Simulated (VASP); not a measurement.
**Density-of-states run of MgNi₃C (part 1 of 2)**

The run: density-of-states run of MgNi₃C (5 atoms in the cell). Method and program: Kohn-Sham DFT of a periodic cell, TPSS, VASP PAW PBE potentials, recommended, spin-polarised (VASP 6.6.1).

The structure derives from an entry of the Crystallography Open Database.

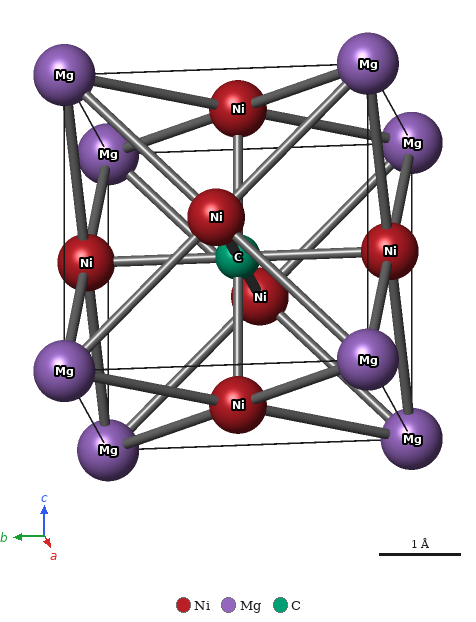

Figure 1. The structure as given in the input (ball-and-stick view of the cell of the calculation, seen at an oblique angle).

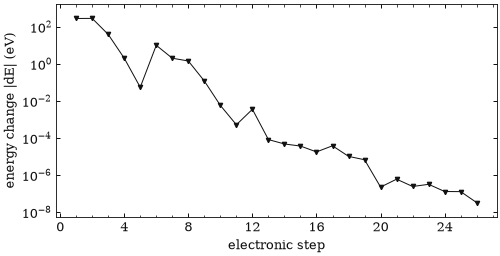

Figure 2. Convergence of the self-consistent field: energy change |dE| against the electronic step. It takes 26 electronic steps. The density is held fixed in the first few steps, and dE rises again when its update begins.

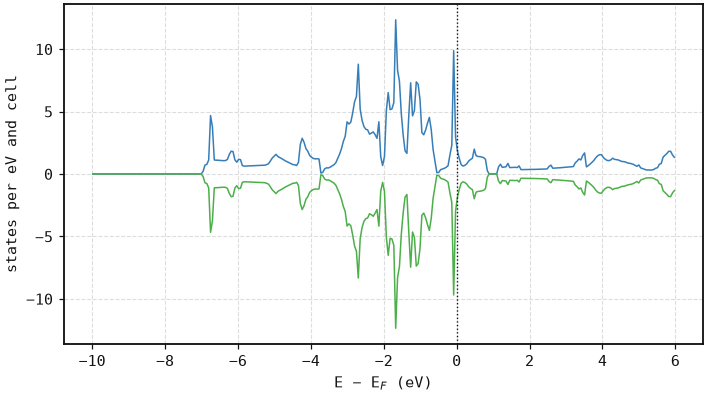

Figure 3. Density of states from the levels on the mesh of the run, whose fine structure reflects that mesh, with energies from the Fermi level of the run (spin down drawn downwards). At the top of the window the curve may fall because the computed bands end.

The input and output of the run follow.

INCAR:
```
ALGO = Normal
EDIFF = 1E-7
ENCUT = 520
ISIF = 2
ISMEAR = -5
ISPIN = 2
LASPH = True
LCHARG = False
LMAXMIX = 4
LMIXTAU = True
LORBIT = 11
LREAL = False
LWAVE = False
MAGMOM = 1 -1 1 0 0
METAGGA = TPSS
NBANDS = 30
NEDOS = 2001
NELM = 150
PREC = Accurate
SIGMA = 0.1
```

KPOINTS:
```
k-points
0
Gamma
  7 7 7
```

POSCAR:
```
MgNi3C
3.8089
    1.000000000000      0.000000000000      0.000000000000
    0.000000000000      1.000000000000      0.000000000000
    0.000000000000      0.000000000000      1.000000000000
Ni Mg C
3 1 1
Direct
    0.5000000000      0.5000000000      0.0000000000
    0.5000000000      0.0000000000      0.5000000000
    0.0000000000      0.5000000000      0.5000000000
    0.0000000000      0.0000000000      0.0000000000
    0.5000000000      0.5000000000      0.5000000000
```

Launched with:
```bash
cat potpaw_PBE.64/Ni/POTCAR potpaw_PBE.64/Mg/POTCAR potpaw_PBE.64/C/POTCAR > POTCAR
mpirun -np 1 vasp_std > vasp.out
```

OSZICAR:
```
N       E                     dE             d eps       ncg     rms          rms(c)
DAV:   1     0.286852645184E+03    0.28685E+03   -0.18594E+04  4864   0.186E+03
DAV:   2    -0.371731912526E+01   -0.29057E+03   -0.27040E+03  5112   0.431E+02
DAV:   3    -0.434226051978E+02   -0.39705E+02   -0.37758E+02  5854   0.174E+02
DAV:   4    -0.454880542638E+02   -0.20654E+01   -0.20396E+01  6688   0.420E+01
DAV:   5    -0.455437191145E+02   -0.55665E-01   -0.55643E-01  6604   0.705E+00    0.218E+01
DAV:   6    -0.557847854223E+02   -0.10241E+02   -0.33793E+01  4966   0.917E+01    0.141E+01
DAV:   7    -0.578422700229E+02   -0.20575E+01   -0.14397E+01  6266   0.889E+01    0.152E+01
DAV:   8    -0.563828072450E+02    0.14595E+01   -0.34282E+00  5898   0.561E+01    0.559E+00
DAV:   9    -0.562613477548E+02    0.12146E+00   -0.10273E+00  6444   0.180E+01    0.224E+00
DAV:  10    -0.562555006529E+02    0.58471E-02   -0.19619E-01  5638   0.900E+00    0.116E+00
DAV:  11    -0.562560267247E+02   -0.52607E-03   -0.28094E-02  6344   0.258E+00    0.280E-01
DAV:  12    -0.562596321247E+02   -0.36054E-02   -0.41557E-03  6008   0.716E-01    0.206E-01
DAV:  13    -0.562597154645E+02   -0.83340E-04   -0.52542E-04  6050   0.386E-01    0.932E-02
DAV:  14    -0.562597638966E+02   -0.48432E-04   -0.12590E-04  7250   0.165E-01    0.420E-02
DAV:  15    -0.562598012614E+02   -0.37365E-04   -0.32040E-05  6260   0.737E-02    0.366E-02
DAV:  16    -0.562598193065E+02   -0.18045E-04   -0.13318E-05  6492   0.557E-02    0.272E-02
DAV:  17    -0.562598579388E+02   -0.38632E-04   -0.22471E-05  6782   0.813E-02    0.131E-02
DAV:  18    -0.562598683005E+02   -0.10362E-04   -0.96611E-06  6652   0.382E-02    0.857E-03
DAV:  19    -0.562598751076E+02   -0.68071E-05   -0.81363E-06  6404   0.448E-02    0.292E-03
DAV:  20    -0.562598748793E+02    0.22832E-06   -0.14102E-06  5746   0.136E-02    0.310E-03
DAV:  21    -0.562598742698E+02    0.60946E-06   -0.15821E-07  3210   0.594E-03    0.199E-03
DAV:  22    -0.562598740243E+02    0.24550E-06   -0.55886E-08  2700   0.380E-03    0.798E-04
DAV:  23    -0.562598737029E+02    0.32139E-06   -0.44516E-08  2712   0.228E-03    0.448E-04
DAV:  24    -0.562598735714E+02    0.13155E-06   -0.21549E-08  2724   0.116E-03    0.307E-04
DAV:  25    -0.562598734417E+02    0.12970E-06   -0.52878E-09  2682   0.666E-04    0.209E-04
DAV:  26    -0.562598734087E+02    0.33008E-07   -0.10322E-09  2724   0.438E-04
   1 F= -.56259873E+02 E0= -.56259873E+02  d E =0.000000E+00  mag=     0.0000
```

Parts of OUTCAR:
```
EDIFF = 1E-7
   ENCUT = 520
   ISIF = 2
   ISMEAR = -5
   ISPIN = 2
   LASPH = True
   LORBIT = 11
   LREAL = False
   METAGGA = TPSS
   NELM = 150
   PREC = Accurate

 ion  position               nearest neighbor table
   1  0.500  0.500  0.000-   5 1.90   5 1.90   4 2.69   2 2.69   2 2.69   3 2.69   3 2.69   2 2.69
                             4 2.69   2 2.69   3 2.69   4 2.69   3 2.69   4 2.69
   2  0.500  0.000  0.500-   5 1.90   5 1.90   4 2.69   1 2.69   1 2.69   4 2.69   1 2.69   3 2.69
                             3 2.69   1 2.69   3 2.69   4 2.69   4 2.69   3 2.69
   3  0.000  0.500  0.500-   5 1.90   5 1.90   4 2.69   1 2.69   1 2.69   4 2.69   2 2.69   4 2.69
                             4 2.69   1 2.69   2 2.69   2 2.69   1 2.69   2 2.69
   4  0.000  0.000  0.000-   1 2.69   2 2.69   3 2.69   2 2.69   3 2.69   1 2.69   3 2.69   3 2.69
                             1 2.69   2 2.69   2 2.69   1 2.69
   5  0.500  0.500  0.500-   1 1.90   2 1.90   3 1.90   1 1.90   2 1.90   3 1.90

  LATTYP: Found a simple cubic cell.
 ALAT       =     3.8089000000

  Lattice vectors:

 A1 = (   3.8089000000,   0.0000000000,   0.0000000000)
 A2 = (   0.0000000000,   3.8089000000,   0.0000000000)
 A3 = (   0.0000000000,   0.0000000000,   3.8089000000)

Analysis of symmetry for initial positions (statically):
=====================================================================
 Subroutine PRICEL returns:
 Original cell was already a primitive cell.

 Routine SETGRP: Setting up the symmetry group for a
 simple cubic supercell.

 Subroutine GETGRP returns: Found 48 space group operations
 (whereof 48 operations were pure point group operations)
 out of a pool of 48 trial point group operations.

The static configuration has the point symmetry O_h .

Analysis of symmetry for dynamics (positions and initial velocities):
=====================================================================
 Subroutine PRICEL returns:
 Original cell was already a primitive cell.

 Routine SETGRP: Setting up the symmetry group for a
 simple cubic supercell.

 Subroutine GETGRP returns: Found 48 space group operations
 (whereof 48 operations were pure point group operations)
 out of a pool of 48 trial point group operations.

The dynamic configuration has the point symmetry O_h .

Analysis of structural, dynamic, and magnetic symmetry:
=====================================================================
 Subroutine PRICEL returns:
 Original cell was already a primitive cell.

 Routine SETGRP: Setting up the symmetry group for a
 simple cubic supercell.

 Subroutine GETGRP returns: Found 16 space group operations
 (whereof 16 operations were pure point group operations)
 out of a pool of 48 trial point group operations.

The overall configuration has the point symmetry D_4h.

 Subroutine INISYM returns: Found 16 space group operations
 (whereof 16 operations are pure point group operations),
 and found     1 'primitive' translations

----------------------------------------------------------------------------------------

                                     Primitive cell

  volume of cell :      55.2585

  direct lattice vectors                    reciprocal lattice vectors
     3.808900000  0.000000000  0.000000000     0.262542991  0.000000000  0.000000000
     0.000000000  3.808900000  0.000000000     0.000000000  0.262542991  0.000000000
     0.000000000  0.000000000  3.808900000     0.000000000  0.000000000  0.262542991

  length of vectors
     3.808900000  3.808900000  3.808900000     0.262542991  0.262542991  0.262542991

  position of ions in fractional coordinates (direct lattice)
     0.500000000  0.500000000  0.000000000
     0.500000000  0.000000000  0.500000000
     0.000000000  0.500000000  0.500000000
     0.000000000  0.000000000  0.000000000
     0.500000000  0.500000000  0.500000000

  ion indices of the primitive-cell ions
   primitive index   ion index
                 1           1
                 2           2
                 3           3
                 4           4
                 5           5

----------------------------------------------------------------------------------------

 KPOINTS: k-points

Automatic generation of k-mesh.
 Grid dimensions read from file:
 generate k-points for:    7    7    7

 Generating k-lattice:

  Cartesian coordinates                     Fractional coordinates (reciprocal lattice)
     0.037506142  0.000000000  0.000000000     0.142857143  0.000000000  0.000000000
     0.000000000  0.037506142  0.000000000     0.000000000  0.142857143  0.000000000
     0.000000000  0.000000000  0.037506142     0.000000000  0.000000000  0.142857143

  Length of vectors
     0.037506142  0.037506142  0.037506142

  Shift w.r.t. Gamma in fractional coordinates (k-lattice)
     0.000000000  0.000000000  0.000000000

 TETIRR: Found    500 inequivalent tetrahedra from     2058

 Subroutine IBZKPT returns following result:
 ===========================================

 Found     40 irreducible k-points:

 Following reciprocal coordinates:
            Coordinates               Weight
  0.000000  0.000000  0.000000      1.000000
  0.142857  0.000000  0.000000      4.000000
  0.000000  0.142857  0.000000      2.000000
  0.285714  0.000000  0.000000      4.000000
  0.000000  0.285714  0.000000      2.000000
  0.428571  0.000000  0.000000      4.000000
  0.000000  0.428571  0.000000      2.000000
  0.142857  0.142857  0.000000      8.000000
  0.142857  0.000000  0.142857      4.000000
  0.285714  0.142857  0.000000      8.000000
  0.000000  0.285714  0.142857      8.000000
  0.142857  0.000000  0.285714      8.000000
  0.428571  0.142857  0.000000      8.000000
  0.000000  0.428571  0.142857      8.000000
  0.142857  0.000000  0.428571      8.000000
  0.285714  0.285714  0.000000      8.000000
  0.285714  0.000000  0.285714      4.000000
  0.428571  0.285714  0.000000      8.000000
  0.000000  0.428571  0.285714      8.000000
  0.285714  0.000000  0.428571      8.000000
  0.428571  0.428571  0.000000      8.000000
  0.428571  0.000000  0.428571      4.000000
  0.142857  0.142857  0.142857      8.000000
  0.285714  0.142857  0.142857     16.000000
 [... further k-points ...]
   k-points           NKPTS =     40   k-points in BZ     NKDIM =     40   number of bands    NBANDS=     30
   number of dos      NEDOS =   2001   number of ions     NIONS =      5
   total plane-waves  NPLWV =  21952
   dimension x,y,z NGX =    28 NGY =   28 NGZ =   28
   dimension x,y,z NGXF=    56 NGYF=   56 NGZF=   56
   ions per type =               3   1   1
   NGX,Y,Z   is equivalent  to a cutoff of  12.22, 12.22, 12.22 a.u.
   NGXF,Y,Z  is equivalent  to a cutoff of  24.44, 24.44, 24.44 a.u.
 SYSTEM =  unknown system
   PREC   = accura    normal or accurate (medium, high low for compatibility)
   ISTART =      0    job   : 0-new  1-cont  2-samecut
   ICHARG =      2    charge: 1-file 2-atom 10-const
   ISPIN  =      2    spin polarized calculation?
   LNONCOLLINEAR =      F non collinear calculations
   LSORBIT =      F    spin-orbit coupling
   LASPH  =      T    aspherical Exc in radial PAW
   ENCUT  =  520.0 eV  38.22 Ry    6.18 a.u.   7.08  7.08  7.08*2*pi/ulx,y,z
   NELM   =    150;   NELMIN=  2; NELMDL= -5     # of ELM steps
   EDIFF  = 0.1E-06   stopping-criterion for ELM
   LREAL  =      F    real-space projection
   EDIFFG = 0.1E-05   stopping-criterion for IOM
   NSW    =      0    number of steps for IOM
   IBRION =     -1    ionic relax: 0-MD 1-quasi-New 2-CG
   NFREE  =      0    steps in history (QN), initial steepest desc. (CG)
   ISIF   =      2    stress and relaxation
   ISYM   =      2    0-nonsym 1-usesym 2-fastsym
   POTIM  = 0.5000    time-step for ionic-motion
   TEBEG  =    0.0;   TEEND  =   0.0 temperature during run
   PSTRESS=    0.0 pullay stress
   NELECT =      36.0000    total number of electrons
   NUPDOWN=      -1.0000    fix difference up-down
   EMIN   =  10.00;   EMAX   =-10.00  energy-range for DOS
   EFERMI =   0.00;   METHOD = LEGACY
   ISMEAR =    -5;   SIGMA  =   0.10  broadening in eV -4-tet -1-fermi 0-gaus
   EFERMI_NEDOS =   21; number of points for ismear=-14 and -15
   IALGO  =     38    algorithm
   IMIX   =      4    mixing-type and parameters
     AMIX     =   0.40;   BMIX     =  1.00
     AMIX_MAG =   1.60;   BMIX_MAG =  1.00
  volume/ion in A,a.u.               =      11.05        74.58
  Fermi-wavevector in a.u.,A,eV,Ry     =   1.419197  2.681894 27.403778  2.014121
  Thomas-Fermi vector in A             =   2.540243
   LORBIT       =     11    0 simple, 1 ext, 2 COOP (PROOUT), +10 PAW based schemes
   METAGGA = TPSS    functional components
   LHFCALC =     F    Hartree Fock is set to
   AEXX    =    0.0000 exact exchange contribution
   IVDW    =     0    specifies the selected vdW correction
   LEPSILON=     F    determine dielectric tensor
   LRPA    =     F    only Hartree local field effects (RPA)
 spin polarized calculation
 Fermi weights with tetrahedron method with Bloechl corrections
  energy-cutoff  :      520.00
  volume of cell :       55.26
 maximum number of plane-waves:      1503
   NGX = 15   NGY = 15   NGZ = 15

 number of electron      36.0000067 magnetization      -0.0002249

 number of electron      36.0000067 magnetization       0.0000456

 Free energy of the ion-electron system (eV)
  ---------------------------------------------------
  ext. energy  EPLUGINS =         0.00000000
  ---------------------------------------------------
  free energy    TOTEN  =       -56.25987341 eV

  energy without entropy =      -56.25987341  energy(sigma->0) =      -56.25987341

 E-fermi :   7.5956     XC(G=0): -12.4157     alpha+bet :-14.6321

 val. band max:        7.5674127419   @ k =   0.0000   0.4286   0.2857
 cond. band min:       7.6433895305   @ k =   0.2857   0.1429   0.0000
 fundamental gap:      0.0759767887
 Fermi energy:         7.5956174494

 spin component 1

 k-point     1 :       0.0000    0.0000    0.0000
  band No.  band energies     occupation
      1      -6.0306      1.00000
      2       1.3719      1.00000
      3       4.2645      1.00000
      4       4.2645      1.00000
      5       4.2652      1.00000
      6       4.2921      1.00000
      7       4.2990      1.00000
      8       4.2990      1.00000
      9       4.6057      1.00000
     10       4.6067      1.00000
     11       6.0027      1.00000
     12       6.0031      1.00000
     13       6.2592      1.00000
     14       6.2592      1.00000
     15       6.2625      1.00000
     16       6.8709      1.00000
     17       6.8816      1.00000
     18       6.8816      1.00000
     19       7.1718      1.00000
     20      10.8057      0.00000
     21      12.7096      0.00000
     22      12.7109      0.00000
     23      12.9552      0.00000
     24      12.9552      0.00000
     25      12.9566      0.00000
     26      19.4009      0.00000
     27      19.4013      0.00000
     28      19.4013      0.00000
     29      21.1731      0.00000
     30      21.1741      0.00000
```

Timing: the VASP run behind this (5 atoms in its input) took 7.4 min of wall time on one MPI rank of AMD EPYC 9R45 (Zen 5). The host was shared with other jobs, which can slow a run.
